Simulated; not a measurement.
B17N18 (cell with a defect)

```
CELL_PARAMETERS angstrom
3.76827 -6.52684 0.00000
-7.53654 0.00000 0.00000
0.00000 0.00000 -8.34316
ATOMIC_POSITIONS crystal
B 0.11325 0.55655 0.74974
B 0.77663 0.55648 0.74974
B 0.44150 0.22130 0.74970
B 0.11333 0.22163 0.74971
B 0.77709 0.22093 0.74968
B 0.44146 0.88486 0.74959
B 0.11033 0.88762 0.74968
B 0.77641 0.88474 0.74959
B 0.55572 0.44484 0.24963
B 0.22270 0.44484 0.24963
B 0.88921 0.44483 0.24962
B 0.55573 0.11136 0.24963
B 0.22257 0.11156 0.24963
B 0.88921 0.11136 0.24963
B 0.55572 0.77786 0.24963
B 0.22257 0.77800 0.24963
B 0.88901 0.77800 0.24963
N 0.44472 0.55585 0.24963
N 0.11138 0.55585 0.24962
N 0.77805 0.55585 0.24962
N 0.44471 0.22251 0.24963
N 0.11138 0.22251 0.24963
N 0.77805 0.22252 0.24962
N 0.44471 0.88918 0.24962
N 0.11138 0.88918 0.24963
N 0.77805 0.88918 0.24962
N 0.56112 0.43672 0.74980
N 0.20940 0.43723 0.74982
N 0.88799 0.44268 0.74973
N 0.55530 0.11002 0.74965
N 0.22071 0.10826 0.74967
N 0.88794 0.11009 0.74966
N 0.56079 0.78880 0.74939
N 0.22066 0.77733 0.74969
N 0.88967 0.77725 0.74969
```

Spin-polarised.

The calculation used DFT PBE, scalar-relativistic, plane waves, PAW.

In a PAW calculation such maps are meaningful between the atoms, not at the nuclei.

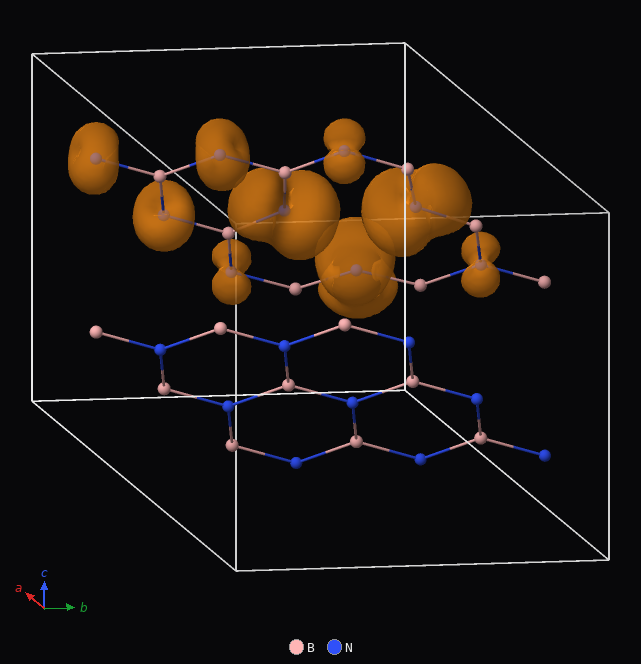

Figure 1. Isosurfaces of the magnetisation density (up minus down) at +0.03 (orange) and −0.03 e/Å³ (purple), seen at an oblique angle. Sticks mark near contacts.

Question: Describe the spin distribution.

Answer: The largest spin moments sit on N: +0.3 μB in one cell of 35 atoms, with smaller moments on other sites: N (up to +0.29 μB): with much of the spin spread outside that site. The cell of the calculation (35 atoms) carries 2.0 μB of net spin moment. Only one sign reaches the isovalue.

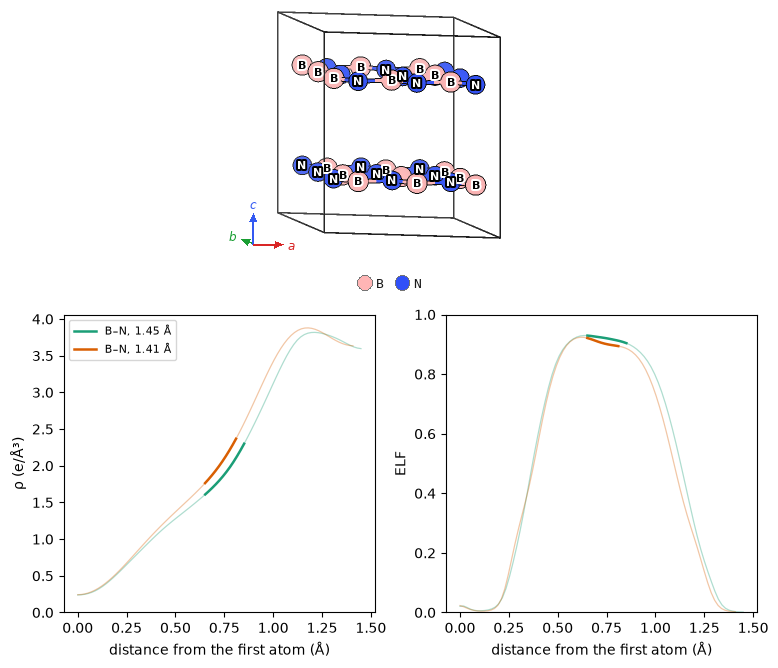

Figure 2. Valence charge density (pseudo) and electron localisation function along straight lines between neighbouring atoms. Thin, pale parts lie inside the atomic spheres. The structure is drawn too.

Question: Compare the contacts.

Answer: B–N (1.45 Å): the density is about 1.8 e/Å³ at the midpoint; the ELF peaks at about 0.95 between the atoms.
B–N (1.41 Å): the density is about 1.9 e/Å³ at the midpoint; the ELF peaks at about 0.90 between the atoms.

Question: Does the calculation make it a metal, or give it a gap?

Answer: It is metallic or semimetallic at this level of theory: no gap opens.

Time and hardware: the PBE relaxation behind this (35 atoms in its input) took 2.7 min of wall time on 4 threads of Arm Neoverse V1, with a peak memory of 1.6 GiB. The command was `dft run input.yaml --threads 4 --pin off --max-ram 10240MiB --backend cpu --events-out ev --progress --plain --runs-dir out`. The host was shared, and the program was a development build.
